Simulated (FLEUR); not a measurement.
# A series of single points on Cs

System: Cs (1 atom in the cell).
Method: Kohn-Sham DFT of a periodic cell, PBE, all-electron, no spin polarisation (FLEUR MaX-R8.1 (later development tree)).

The 7 runs differ only in the geometry, by an even scaling of the cell at fixed fractional positions. The structure derives from a Materials Project entry.

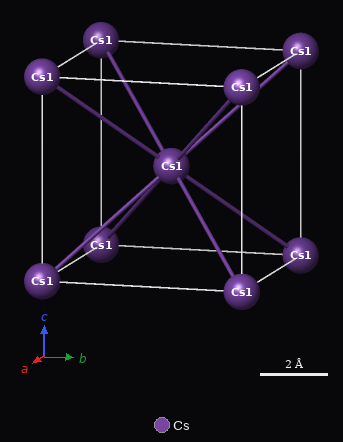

Figure 1. The structure of run 4 (ball-and-stick view of the cell 2 times as large as that of the calculation, set on its symmetry axes, seen slightly off an axis; atoms are numbered from 1 in the order of the input).

### Input of run 4
```
<?xml version="1.0" encoding="UTF-8" standalone="no"?>
<fleurInput fleurInputVersion="0.39">
   <comment>
      Cs                                                                                                  
   </comment>
   <calculationSetup>
      <cutoffs Kmax="3.8" Gmax="11.8" GmaxXC="11.8" numbands="0"/>
      <scfLoop itmax="60" minDistance="0.00001" maxIterBroyd="15" imix="Anderson" alpha="0.05" precondParam="0.0" spinf="2.0" sdNocoIR="T"/>
      <coreElectrons ctail="T" frcor="F" kcrel="0" coretail_lmax="0"/>
      <xcFunctional name="pbe" relativisticCorrections="F"/>
      <magnetism jspins="1"/>
      <soc l_soc="F" theta="0.0" phi="0.0" spav="F"/>
      <expertModes spex="0" secvar="F"/>
      <geometryOptimization l_f="T" forcealpha="1.0" forcemix="BFGS" epsdisp="0.0005" epsforce="0.0002"/>
      <ldaU l_linMix="F" mixParam="0.05" spinf="1.0"/>
   </calculationSetup>
   <cell>
      <bzIntegration valenceElectrons="19.0" mode="hist" fermiSmearingEnergy="0.00183747">
         <kPointListSelection listName="default-1"/>
         <!-- k-points included here -->
         <xi:include xmlns:xi="http://www.w3.org/2001/XInclude" href="kpts.xml"> </xi:include>
      </bzIntegration>
      <!-- symmetry operations included here -->
      <xi:include xmlns:xi="http://www.w3.org/2001/XInclude" href="sym.xml"> </xi:include>
      <bulkLattice scale="1.0">
         <bravaisMatrix>
            <row-1>   -5.9119421564259227     5.9119421564259227     5.9119421564259227</row-1>
            <row-2>    5.9119421564259227    -5.9119421564259227     5.9119421564259227</row-2>
            <row-3>    5.9119421564259227     5.9119421564259227    -5.9119421564259227</row-3>
         </bravaisMatrix>
      </bulkLattice>
   </cell>
   <atomSpecies>
      <species name="Cesium (Cs)" element="Cs" atomicNumber="55">
         <mtSphere radius="2.66" gridPoints="879" logIncrement="0.015"/>
         <atomicCutoffs lmax="11" lnonsphr="8"/>
         <electronConfig flipSpins="F">
            <coreConfig>(1s1/2) (2s1/2) (2p1/2) (2p3/2) (3s1/2) (3p1/2) (3p3/2) (4s1/2) (3d3/2) (3d5/2) (4p1/2) (4p3/2)</coreConfig>
            <valenceConfig>(5s1/2) (4d3/2) (4d5/2) (5p1/2) (5p3/2) (6s1/2)</valenceConfig>
            <stateOccupation state="(6s1/2)" spinUp="0.500000" spinDown="0.500000"/>
         </electronConfig>
         <energyParameters s="6" p="5" d="4" f="4"/>
         <lo type="SCLO" l="0" n="5" eDeriv="0"/>
         <lo type="HELO" l="1" n="6" eDeriv="0"/>
         <lo type="HELO" l="1" n="6" eDeriv="1"/>
         <lo type="HELO" l="2" n="5" eDeriv="0"/>
         <lo type="HELO" l="2" n="5" eDeriv="1"/>
         <lo type="SCLO" l="3" n="4" eDeriv="2"/>
      </species>
   </atomSpecies>
   <atomGroups>
      <atomGroup species="Cesium (Cs)">
         <relPos label="                   1">.0000000000 .0000000000 .0000000000</relPos>
         <force calculate="T" relaxXYZ="TTT"/>
      </atomGroup>
   </atomGroups>
   <output dos="F" band="F" slice="F">
      <checks vchk="F" cdinf="F"/>
      <bandDOS minEnergy="-.5*Htr" maxEnergy="0.5*Htr" sigma="0.015" storeEVData="T"/>
      <vacuumDOS vacdos="F" integ="F" star="F" nstars="0" locx1="0.0" locy1="0.0" locx2="0.0" locy2="0.0" nstm="0" tworkf="0.0"/>
      <unfoldingBand unfoldBand="F" supercellX="1" supercellY="1" supercellZ="1"/>
      <plotting iplot="0" polar="F">
         <plot TwoD="T" vec1="  1.0  0.0  0.0" vec2="  0.0  1.0  0.0" vec3="  0.0  0.0  1.0" zero="  0.0  0.0  0.0" file="plot"/>
      </plotting>
      <chargeDensitySlicing numkpt="0" minEigenval="0.0" maxEigenval="0.0" nnne="0" pallst="F"/>
      <specialOutput eonly="F"/>
      <moessbauerParams electricFieldGradient="T" isomerShift="T" coreHyperfine="T" valenceHyperfine="T"/>
      <magneticCircularDichroism mcd="F" energyLo="-10.0" energyUp="0.0"/>
   </output>
  <!-- We include the file relax.xml here to enable relaxations (see documentation) -->
  <xi:include xmlns:xi="http://www.w3.org/2001/XInclude" href="relax.xml"> <xi:fallback/> </xi:include>
</fleurInput>
```

Command:
```bash
inpgen -f crystal.txt -profile fastHighL; fleur_MPI
```

Lattice vectors (Å) and fractional positions of run 4:
```
  -3.128465    3.128465    3.128465
   3.128465   -3.128465    3.128465
   3.128465    3.128465   -3.128465
Cs  0.000000  0.000000  0.000000
```

Run 6 has the same physical settings and fractional positions; its lattice vectors (Å) are:
```
  -3.169634    3.169634    3.169634
   3.169634   -3.169634    3.169634
   3.169634    3.169634   -3.169634
```

### Results, with one run withheld

| run | volume per atom (Å³) | free energy per atom, from the lowest run given (meV) |
| --- | --- | --- |
| 1 | 115.128 | 0.28 |
| 2 | 117.578 | 0.00 |
| 3 | 120.027 | 0.32 |
| 4 | 122.477 | 1.21 |
| 5 | 124.926 | 2.59 |
| 6 | 127.376 | ? |
| 7 | 129.825 | 6.70 |

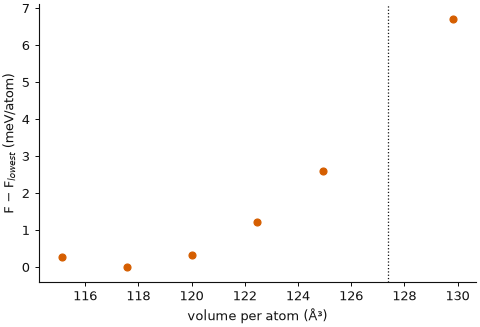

Figure 2. Free energy per atom of the runs given; the dotted line marks run 6.

What should run 6 give?

A cubic polynomial in V^(−2/3) (the Birch–Murnaghan form), fitted to the 6 runs given, misses them by under 0.01 meV per atom. With x = V^(−2/3) − 0.04076 Å⁻², it reads F = 0.79899 − 1717.9 x + 9.2449e+05 x² − 4.9634e+06 x³ (meV per atom). At run 6 it gives 4.44 meV per atom, and the run itself gives 4.44. The fit has its minimum at 117.451 Å³ per atom, where V d²F/dV² gives 1.92 GPa: the bulk modulus at this level, since symmetry fixes the shape and the positions.

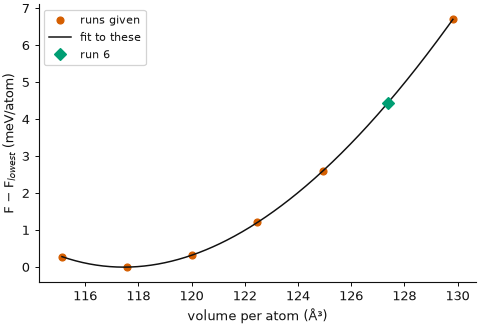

Figure 3. The fit and the withheld run.

### Output (run 6)
```
Welcome to FLEUR        (www.flapw.de)
      MaX-Release 8.1          (www.max-centre.eu)

 ========== k-point set info ==========
 Selected k-point list: default-1
 k-point list type: mesh
 6 x 6 x 6
 Number of k points: 16

 ------------Calculation Setup---------------------------
 Number of MPI-tasks      :            1
 Number of PE/node        :            1
 Number of OMP-threads    :            1
 Most efficient MPI parallelization for:
           1           2           4           8          16
 Additional eigenvalue parallelization possible
 Number of basis functions:          848
 Approximate size of matrices (H+S) per k-point:         0.011 GB
 --------------------------------------------------------

 Iteration:     1   Distance:       1.58526122 me/bohr^3

 Iteration:     2   Distance:       1.48388544 me/bohr^3

 Iteration:     3   Distance:       0.42988139 me/bohr^3

 Iteration:     4   Distance:       0.24551953 me/bohr^3

 Iteration:     5   Distance:       0.08689141 me/bohr^3

 Iteration:     6   Distance:       0.02300472 me/bohr^3

 Iteration:     7   Distance:       0.01370369 me/bohr^3

 Iteration:     8   Distance:       0.00250716 me/bohr^3

 Iteration:     9   Distance:       0.00153567 me/bohr^3

 Iteration:    10   Distance:       0.00021661 me/bohr^3

 Iteration:    11   Distance:       0.00002200 me/bohr^3

 Iteration:    12   Distance:       0.00002145 me/bohr^3

 Iteration:    13   Distance:       0.00000167 me/bohr^3

 ********************************************************************
 Run finished successfully
 Stop message:
   all done
 ********************************************************************
```

Wall times: PBE equation of state (6 runs), 43 to 53 s each; PBE single point, 58 s. They ran on one thread of Arm Neoverse V1. The times give a sense of scale, and aren't a controlled comparison. The hosts were shared with other jobs.
